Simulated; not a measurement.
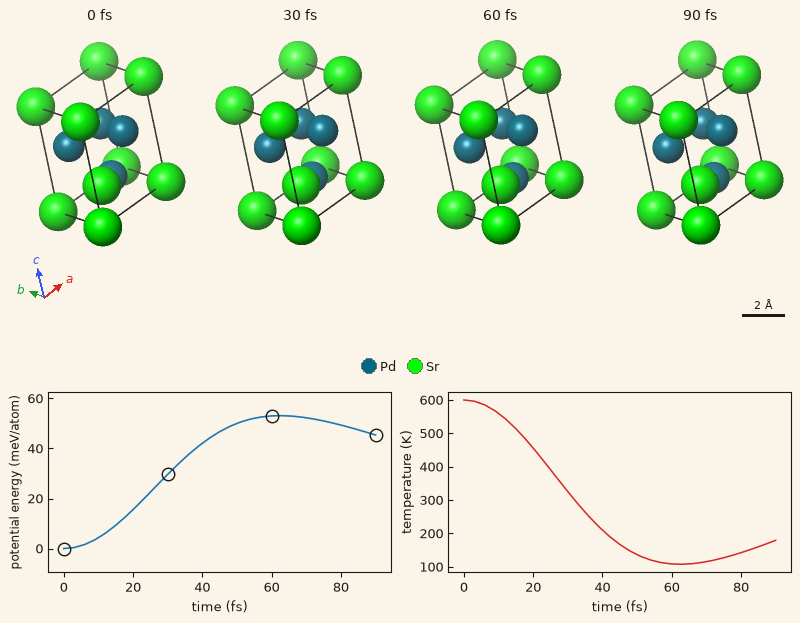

A Born-Oppenheimer molecular dynamics run of a 6-atom cell of SrPd₂ (set up in Fd-3m), 90 fs long. Frames and the history of the run. The picture is a spheres-only view of the reduced simulation cell, seen slightly off an axis. Lengths and directions refer to the drawn axes.

The calculation used DFT, PAW plane waves, PBE. Settings: plane-wave cutoff 420 eV; k-point mesh 3 × 3 × 3; Fermi-Dirac smearing 0.1 eV; constant energy (NVE); velocities drawn for 600 K; time step 3 fs.

What happens in this trajectory?

In the second half of the run the atoms are, in the root-mean-square, this far from where they began (common drift taken out): Pd 0.16 Å, Sr 0.11 Å. The run lasts only 90 fs, too short to tell vibration from diffusion. The mean temperature in the second half is 134 K (standard deviation 23 K). The first frame carries almost no forces, so kinetic energy first flows into potential energy: the temperature drops from 600 to 108 K within 63 fs, and without a thermostat its mean stays below the start. The potential energy in the second half lies on average 50.2 meV per atom above the first frame.

Limits of the set-up: the k-point mesh is coarse for a cell with partly filled bands.

Cost: 88 s on 2 threads of Arm Neoverse V1 (shared host), peak memory 0.39 GiB.
